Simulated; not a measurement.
A periodic structure is given below.

```yaml
crystal:
  lattice:
    - [3.00408, 0.00000, 0.00000]
    - [0.00000, 3.00408, 0.00000]
    - [0.00000, 0.00000, 8.71225]
  atoms:
    - { symbol: Al, position: [0.00000, 0.00000, 0.25859] }
    - { symbol: Al, position: [0.00000, 0.00000, 0.60340] }
    - { symbol: Al, position: [0.00000, 0.00000, 0.94821] }
    - { symbol: Ru, position: [0.50000, 0.50000, 0.08619] }
    - { symbol: Ru, position: [0.50000, 0.50000, 0.43100] }
    - { symbol: Ru, position: [0.50000, 0.50000, 0.77581] }
```

Q: What crystal do these data define?

A: Formula: AlRu. It belongs to space group P4mm (No. 99) and has a primitive tetragonal lattice. It has 6 atoms to the cell (3 Al, 3 Ru).

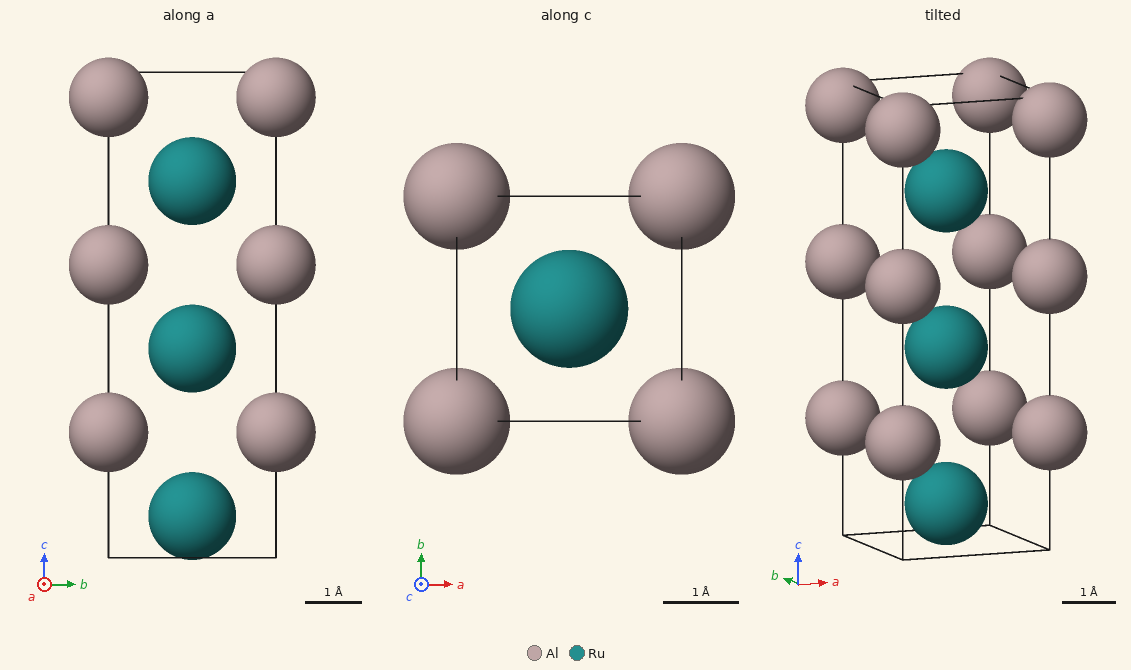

Shown here is a spheres-only view of the crystal, taken along the a axis, along the c axis and slightly off an axis. The edges of the conventional unit cell are marked.

The model was built from a structure as deposited in the Crystallography Open Database. The crystal was then opened or pressed together across a cut. A calculation with the program used it as input.

At this level of theory the cell isn't at rest (compressed, at 9 GPa and forces up to 2.4 eV/Å), so its distances can differ from those at equilibrium, the more so the softer the solid.

Run time: the PBE single point behind this (6 atoms in its input) took 23 s on 2 threads of Arm Neoverse V2, with a peak memory of 0.72 GiB. Launch command: `dft run input.yaml --threads 2 --pin off --max-ram 5120MiB --backend cpu --events-out ev --progress --plain --runs-dir out`. The host was shared, so the time is rough. The program was a development build.
